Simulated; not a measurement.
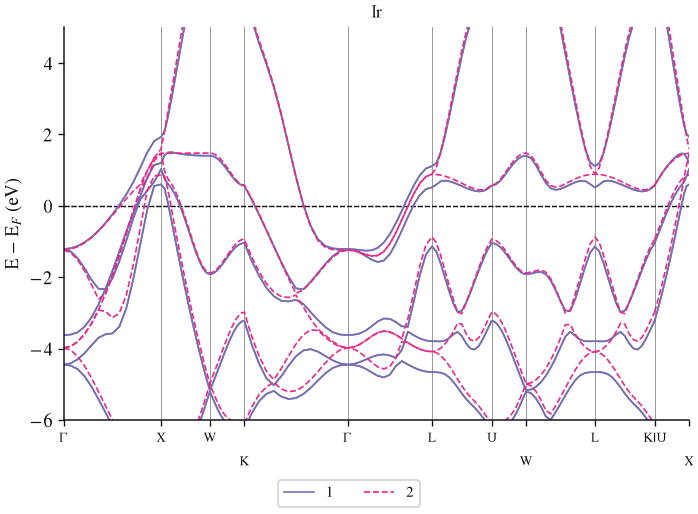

Band structures of fcc Ir, space group Fm-3m (No. 225), 1 atom in the primitive cell (cubic a = 3.831 Å), by two methods on the same cell. Each is counted from its own Fermi level.

### Which curve is which? The methods: PBEsol, PBEsol+SOC.

1 is PBEsol+SOC; 2 is PBEsol. PBEsol+SOC gives a metal and PBEsol gives a metal. Spin-orbit coupling splits levels that are degenerate without it.

Settings. PBEsol+SOC: built-in PAW, spin-orbit coupling, no magnetisation, 12×12×12 k mesh, 420 eV cutoff, Fermi-Dirac smearing of 0.05 eV. PBEsol: built-in PAW, no spin polarisation, no spin-orbit coupling, 12×12×12 k mesh, 420 eV cutoff, Fermi-Dirac smearing of 0.05 eV.

The PAW data sets were made with another functional.

Run times: of two timed runs behind this, the shorter took 0.8 s of wall time and the longer 5.1 s, on 2 threads of AMD EPYC 9R14 (Zen 4) or Arm Neoverse V1. The hosts were shared with other jobs. The program was a development build.
